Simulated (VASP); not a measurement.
**Run report: Sn4Pt, core levels calculation (part 2 of 3)**

The same run, continued: Sn4Pt (Ccce, 20 atoms in the cell); Kohn-Sham DFT of a periodic cell, PBEsol, VASP PAW PBE potentials, minimal, no spin polarisation (VASP 6.6.1); cutoff 500 eV, 6×6×3 k-mesh, methfessel-paxton of 0.1 eV. The structure derives from an entry of the Crystallography Open Database.

Geometry of the input (Å; fractional positions):
```
3.2130  -5.6905  0.0000
3.2130  5.6905  0.0000
0.0000  0.0000  12.7940
Pt 0.0000  0.0000  0.0000
Pt 0.0000  0.0000  0.5000
Pt 0.5000  0.5000  0.2500
Pt 0.5000  0.5000  0.7500
Sn 0.2020  0.4520  0.0865
Sn 0.2020  0.4520  0.5865
Sn 0.5480  0.7980  0.4135
Sn 0.5480  0.7980  0.9135
Sn 0.7020  0.9520  0.1635
Sn 0.7020  0.9520  0.6635
Sn 0.0480  0.2980  0.3365
Sn 0.0480  0.2980  0.8365
Sn 0.2980  0.0480  0.1635
Sn 0.2980  0.0480  0.6635
Sn 0.9520  0.7020  0.3365
Sn 0.9520  0.7020  0.8365
Sn 0.7980  0.5480  0.0865
Sn 0.7980  0.5480  0.5865
Sn 0.4520  0.2020  0.4135
Sn 0.4520  0.2020  0.9135
```

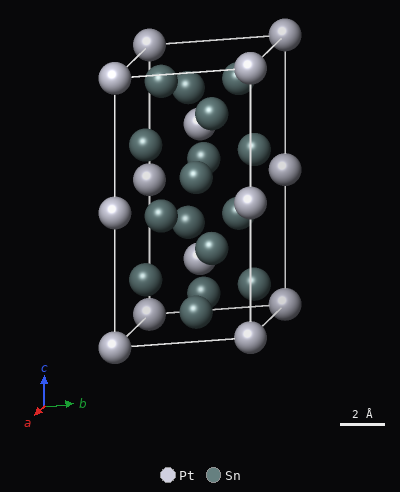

**Figure 1.** The structure as given in the input (spheres-only view of the cell of the calculation, seen slightly off an axis).

## Parts of OUTCAR, continued
```
   k-points           NKPTS =     26   k-points in BZ     NKDIM =     26   number of bands    NBANDS=     63
   number of dos      NEDOS =    301   number of ions     NIONS =     20
   total plane-waves  NPLWV = 221184
   dimension x,y,z NGX =    48 NGY =   48 NGZ =   96
   dimension x,y,z NGXF=    96 NGYF=   96 NGZF=  192
   ions per type =               1   3  16
   NGX,Y,Z   is equivalent  to a cutoff of  12.21, 12.21, 12.47 a.u.
   NGXF,Y,Z  is equivalent  to a cutoff of  24.42, 24.42, 24.95 a.u.
 SYSTEM =  Sn4Pt
   PREC   = accura    normal or accurate (medium, high low for compatibility)
   ISTART =      0    job   : 0-new  1-cont  2-samecut
   ICHARG =      2    charge: 1-file 2-atom 10-const
   ISPIN  =      1    spin polarized calculation?
   LNONCOLLINEAR =      F non collinear calculations
   LSORBIT =      F    spin-orbit coupling
   LASPH  =      T    aspherical Exc in radial PAW
   ENCUT  =  500.0 eV  36.75 Ry    6.06 a.u.  11.91 11.91 23.33*2*pi/ulx,y,z
   NELM   =     60;   NELMIN=  2; NELMDL= -5     # of ELM steps
   EDIFF  = 0.1E-05   stopping-criterion for ELM
   LREAL  =      F    real-space projection
   EDIFFG = 0.1E-04   stopping-criterion for IOM
   NSW    =      0    number of steps for IOM
   IBRION =     -1    ionic relax: 0-MD 1-quasi-New 2-CG
   NFREE  =      0    steps in history (QN), initial steepest desc. (CG)
   ISIF   =      2    stress and relaxation
   ISYM   =      2    0-nonsym 1-usesym 2-fastsym
   POTIM  = 0.5000    time-step for ionic-motion
   TEBEG  =    0.0;   TEEND  =   0.0 temperature during run
   PSTRESS=    0.0 pullay stress
   NELECT =     105.0000    total number of electrons
   NUPDOWN=      -1.0000    fix difference up-down
   EMIN   =  10.00;   EMAX   =-10.00  energy-range for DOS
   EFERMI =   0.00;   METHOD = LEGACY
   ISMEAR =     1;   SIGMA  =   0.10  broadening in eV -4-tet -1-fermi 0-gaus
   EFERMI_NEDOS =   21; number of points for ismear=-14 and -15
   IALGO  =     68    algorithm
   IMIX   =      4    mixing-type and parameters
     AMIX     =   0.40;   BMIX     =  1.00
     AMIX_MAG =   1.60;   BMIX_MAG =  1.00
  volume/ion in A,a.u.               =      23.39       157.86
  Fermi-wavevector in a.u.,A,eV,Ry     =   0.994883  1.880057 13.466946  0.989793
  Thomas-Fermi vector in A             =   2.126865
   LORBIT       =      0    0 simple, 1 ext, 2 COOP (PROOUT), +10 PAW based schemes
   GGA     = PS    functional components
   LHFCALC =     F    Hartree Fock is set to
   AEXX    =    0.0000 exact exchange contribution
   IVDW    =     0    specifies the selected vdW correction
   LEPSILON=     F    determine dielectric tensor
   LRPA    =     F    only Hartree local field effects (RPA)
 non-spin polarized calculation
 RMM-DIIS sequential band-by-band and
 Methfessel and Paxton  Order N= 1 SIGMA  =   0.10
  energy-cutoff  :      500.00
  volume of cell :      467.84
 maximum number of plane-waves:     11931
   NGX = 23   NGY = 23   NGZ = 47

 number of electron     105.0000007 magnetization

 Free energy of the ion-electron system (eV)
  ---------------------------------------------------
  ext. energy  EPLUGINS =         0.00000000
  ---------------------------------------------------
  free energy    TOTEN  =      -221.11319549 eV

  energy without entropy =     -221.11238374  energy(sigma->0) =     -221.11292490

 the core state eigenenergies are
   1-  1s -78425.9302  2s -13795.9323  2p -11956.1438  3s  -3259.2770  3p  -2723.6854
       3d  -2144.3418  4s   -710.5526  4p   -533.7366  4d   -319.6905  4f    -81.8233
       5s    -99.7927  5p    -51.9357
   2-  1s -78392.1391  2s -13761.8061  2p -11922.0745  3s  -3225.6771  3p  -2690.1779
       3d  -2110.5494  4s   -686.0034  4p   -510.4496  4d   -297.5262  4f    -60.9410
       5s    -92.4593  5p    -46.5939
   3-  1s -78392.1427  2s -13761.8093  2p -11922.0777  3s  -3225.6812  3p  -2690.1819
       3d  -2110.5533  4s   -686.0087  4p   -510.4550  4d   -297.5317  4f    -60.9467
       5s    -92.4674  5p    -46.6033
   4-  1s -78392.1427  2s -13761.8093  2p -11922.0777  3s  -3225.6812  3p  -2690.1819
       3d  -2110.5533  4s   -686.0087  4p   -510.4550  4d   -297.5317  4f    -60.9467
       5s    -92.4674  5p    -46.6033
   5-  1s -28995.6748  2s  -4367.1963  2p  -3918.8110  3s   -833.5228  3p   -687.0696
       3d   -461.7719  4s   -122.6096  4p    -78.4108  4d    -14.6752
   6-  1s -28995.6351  2s  -4367.1524  2p  -3918.7675  3s   -833.4741  3p   -687.0209
       3d   -461.7236  4s   -122.5508  4p    -78.3504  4d    -14.6092
   7-  1s -28995.6351  2s  -4367.1524  2p  -3918.7675  3s   -833.4741  3p   -687.0209
       3d   -461.7236  4s   -122.5508  4p    -78.3504  4d    -14.6092
   8-  1s -28995.6748  2s  -4367.1963  2p  -3918.8110  3s   -833.5228  3p   -687.0696
       3d   -461.7719  4s   -122.6096  4p    -78.4108  4d    -14.6752
   9-  1s -28995.6522  2s  -4367.1742  2p  -3918.7888  3s   -833.5002  3p   -687.0470
       3d   -461.7493  4s   -122.5856  4p    -78.3864  4d    -14.6502
  10-  1s -28995.6515  2s  -4367.1686  2p  -3918.7837  3s   -833.4905  3p   -687.0373
       3d   -461.7400  4s   -122.5680  4p    -78.3678  4d    -14.6269
  11-  1s -28995.6515  2s  -4367.1686  2p  -3918.7837  3s   -833.4905  3p   -687.0373
       3d   -461.7400  4s   -122.5680  4p    -78.3678  4d    -14.6269
  12-  1s -28995.6522  2s  -4367.1742  2p  -3918.7888  3s   -833.5002  3p   -687.0470
       3d   -461.7493  4s   -122.5856  4p    -78.3864  4d    -14.6502
  13-  1s -28995.6522  2s  -4367.1742  2p  -3918.7888  3s   -833.5002  3p   -687.0470
       3d   -461.7493  4s   -122.5856  4p    -78.3864  4d    -14.6502
  14-  1s -28995.6515  2s  -4367.1686  2p  -3918.7837  3s   -833.4905  3p   -687.0373
       3d   -461.7400  4s   -122.5680  4p    -78.3678  4d    -14.6269
  15-  1s -28995.6515  2s  -4367.1686  2p  -3918.7837  3s   -833.4905  3p   -687.0373
       3d   -461.7400  4s   -122.5680  4p    -78.3678  4d    -14.6269
  16-  1s -28995.6522  2s  -4367.1742  2p  -3918.7888  3s   -833.5002  3p   -687.0470
       3d   -461.7493  4s   -122.5856  4p    -78.3864  4d    -14.6502
  17-  1s -28995.6748  2s  -4367.1963  2p  -3918.8110  3s   -833.5228  3p   -687.0696
       3d   -461.7719  4s   -122.6096  4p    -78.4108  4d    -14.6752
  18-  1s -28995.6351  2s  -4367.1524  2p  -3918.7675  3s   -833.4741  3p   -687.0209
       3d   -461.7236  4s   -122.5508  4p    -78.3504  4d    -14.6092
  19-  1s -28995.6351  2s  -4367.1524  2p  -3918.7675  3s   -833.4741  3p   -687.0209
       3d   -461.7236  4s   -122.5508  4p    -78.3504  4d    -14.6092
  20-  1s -28995.6748  2s  -4367.1963  2p  -3918.8110  3s   -833.5228  3p   -687.0696
       3d   -461.7719  4s   -122.6096  4p    -78.4108  4d    -14.6752

 E-fermi :   6.6404     XC(G=0): -10.9498     alpha+bet :-12.0564

 val. band max:        6.6228328114   @ k =   0.5000   0.5000   0.3333
 cond. band min:       6.6436795996   @ k =  -0.3333   0.1667   0.3333
 fundamental gap:      0.0208467881
 Fermi energy:         6.6404347264

 k-point     1 :       0.0000    0.0000    0.0000
  band No.  band energies     occupation
      1      -5.1746      2.00000
      2      -4.1906      2.00000
      3      -4.1424      2.00000
      4      -1.7865      2.00000
      5      -1.2056      2.00000
      6      -1.1994      2.00000
      7      -1.0139      2.00000
      8      -0.9125      2.00000
      9      -0.8428      2.00000
     10      -0.7972      2.00000
     11      -0.5609      2.00000
     12      -0.4744      2.00000
     13      -0.4285      2.00000
     14      -0.4138      2.00000
     15      -0.2457      2.00000
     16       0.1686      2.00000
     17       0.1706      2.00000
     18       0.3037      2.00000
     19       0.6247      2.00000
     20       0.8804      2.00000
     21       1.0285      2.00000
     22       1.2860      2.00000
     23       1.3125      2.00000
     24       1.4087      2.00000
     25       1.5834      2.00000
     26       1.6058      2.00000
     27       1.8401      2.00000
     28       2.2084      2.00000
     29       2.2320      2.00000
     30       2.3928      2.00000
     31       2.6429      2.00000
     32       2.6575      2.00000
     33       2.7844      2.00000
     34       2.8715      2.00000
     35       2.8906      2.00000
     36       3.0113      2.00000
     37       3.2937      2.00000
     38       3.4138      2.00000
     39       3.4852      2.00000
     40       3.5399      2.00000
     41       3.5582      2.00000
     42       3.7968      2.00000
     43       3.9252      2.00000
     44       3.9959      2.00000
     45       4.0034      2.00000
     46       4.0733      2.00000
     47       4.1997      2.00000
     48       4.2676      2.00000
     49       5.2104      2.00000
     50       5.3033      2.00000
     51       5.6256      2.00000
     52       5.9288      2.00000
     53       6.2539      2.00000
     54       6.3871      2.00199
     55       6.7107      0.07849
     56       6.8923     -0.00213
     57       7.4677     -0.00000
     58       9.0873      0.00000
     59       9.1601      0.00000
     60       9.3174      0.00000
     61       9.3400      0.00000
     62       9.5120      0.00000
     63       9.6243      0.00000

 k-point     2 :       0.1667   -0.0000    0.0000
  band No.  band energies     occupation
      1      -5.0320      2.00000
      2      -4.0534      2.00000
      3      -4.0061      2.00000
      4      -1.8777      2.00000
      5      -1.7076      2.00000
      6      -1.3433      2.00000
      7      -1.2936      2.00000
      8      -1.1680      2.00000
      9      -1.0872      2.00000
     10      -1.0220      2.00000
     11      -0.8691      2.00000
     12      -0.7904      2.00000
     13      -0.4965      2.00000
     14      -0.2868      2.00000
     15      -0.1479      2.00000
     16       0.1445      2.00000
     17       0.3622      2.00000
     18       0.4585      2.00000
     19       0.8760      2.00000
     20       0.9803      2.00000
     21       1.0560      2.00000
     22       1.2116      2.00000
     23       1.3521      2.00000
     24       1.7021      2.00000
     25       1.7737      2.00000
     26       1.7990      2.00000
     27       2.0507      2.00000
     28       2.1484      2.00000
     29       2.1557      2.00000
     30       2.4231      2.00000
     31       2.4725      2.00000
     32       2.5456      2.00000
     33       2.8265      2.00000
     34       2.9603      2.00000
     35       3.1013      2.00000
     36       3.2136      2.00000
     37       3.2646      2.00000
     38       3.3506      2.00000
     39       3.4371      2.00000
     40       3.7835      2.00000
     41       3.8351      2.00000
     42       3.9485      2.00000
     43       4.0561      2.00000
     44       4.1783      2.00000
     45       4.1952      2.00000
     46       4.2407      2.00000
     47       4.3507      2.00000
     48       4.7342      2.00000
     49       5.3202      2.00000
     50       5.3343      2.00000
     51       5.4689      2.00000
     52       6.0433      2.00000
     53       6.4924      2.05699
     54       6.5584      1.99018
     55       6.9845     -0.00001
     56       7.6426     -0.00000
     57       8.2126     -0.00000
     58       8.3442     -0.00000
     59       8.4700     -0.00000
     60       8.5463     -0.00000
     61       8.7538      0.00000
     62       8.8839      0.00000
     63       9.2693      0.00000

 k-point     3 :       0.3333   -0.0000    0.0000
  band No.  band energies     occupation
      1      -4.6067      2.00000
      2      -3.6477      2.00000
      3      -3.6029      2.00000
      4      -2.9633      2.00000
      5      -2.1307      2.00000
      6      -2.1000      2.00000
      7      -1.5712      2.00000
      8      -1.4879      2.00000
      9      -1.3433      2.00000
     10      -1.2544      2.00000
     11      -1.1445      2.00000
     12      -0.8092      2.00000
     13      -0.4869      2.00000
     14      -0.2220      2.00000
     15      -0.0904      2.00000
     16       0.0648      2.00000
     17       0.4663      2.00000
     18       0.5009      2.00000
     19       0.7937      2.00000
     20       0.8304      2.00000
     21       0.8800      2.00000
     22       1.5259      2.00000
     23       1.7519      2.00000
     24       1.9279      2.00000
     25       1.9399      2.00000
     26       1.9794      2.00000
     27       2.1366      2.00000
     28       2.2406      2.00000
     29       2.2937      2.00000
     30       2.4066      2.00000
     31       2.5617      2.00000
     32       2.6851      2.00000
     33       2.7629      2.00000
     34       2.8726      2.00000
     35       3.1606      2.00000
     36       3.2297      2.00000
     37       3.5696      2.00000
     38       3.6663      2.00000
     39       3.8289      2.00000
     40       3.8914      2.00000
     41       4.0931      2.00000
     42       4.2470      2.00000
     43       4.3558      2.00000
     44       4.6657      2.00000
     45       4.7097      2.00000
     46       4.8162      2.00000
     47       5.0855      2.00000
     48       5.2825      2.00000
     49       5.5635      2.00000
     50       5.8848      2.00000
     51       5.9935      2.00000
     52       6.3573      2.00047
     53       6.5856      1.79109
     54       6.7990     -0.04745
     55       6.9748     -0.00002
     56       7.4356     -0.00000
     57       7.6730     -0.00000
     58       7.7741     -0.00000
     59       7.8697     -0.00000
     60       8.2994     -0.00000
     61       8.4472     -0.00000
     62       8.6002     -0.00000
     63       8.6970      0.00000

 k-point     4 :       0.5000    0.0000    0.0000
  band No.  band energies     occupation
      1      -3.9400      2.00000
      2      -3.8772      2.00000
      3      -3.0533      2.00000
      4      -3.0003      2.00000
      5      -2.9059      2.00000
      6      -2.9049      2.00000
      7      -1.6600      2.00000
      8      -1.5205      2.00000
      9      -1.3513      2.00000
     10      -1.2639      2.00000
     11      -1.1734      2.00000
     12      -1.0198      2.00000
     13      -0.2903      2.00000
     14      -0.2089      2.00000
     15      -0.0973      2.00000
     16       0.0145      2.00000
     17       0.4425      2.00000
     18       0.5824      2.00000
     19       0.6062      2.00000
     20       0.8269      2.00000
     21       0.8320      2.00000
     22       1.3270      2.00000
     23       1.7291      2.00000
     24       2.0047      2.00000
     25       2.0552      2.00000
     26       2.0654      2.00000
     27       2.1611      2.00000
     28       2.3199      2.00000
     29       2.3726      2.00000
     30       2.4924      2.00000
     31       2.6354      2.00000
     32       2.6469      2.00000
     33       2.7527      2.00000
     34       2.9283      2.00000
     35       3.2187      2.00000
     36       3.2376      2.00000
     37       3.8251      2.00000
     38       3.9489      2.00000
     39       4.1793      2.00000
     40       4.1948      2.00000
     41       4.6765      2.00000
     42       4.7689      2.00000
     43       4.8179      2.00000
     44       4.8269      2.00000
     45       4.8770      2.00000
```

The VASP run behind this (20 atoms in its input) took 5.3 min of wall time on 4 MPI ranks of Intel Xeon Platinum 8375C (Ice Lake). Launch command: `mpirun -np 4 vasp_std > vasp.out`. The host was shared, so the time is rough.
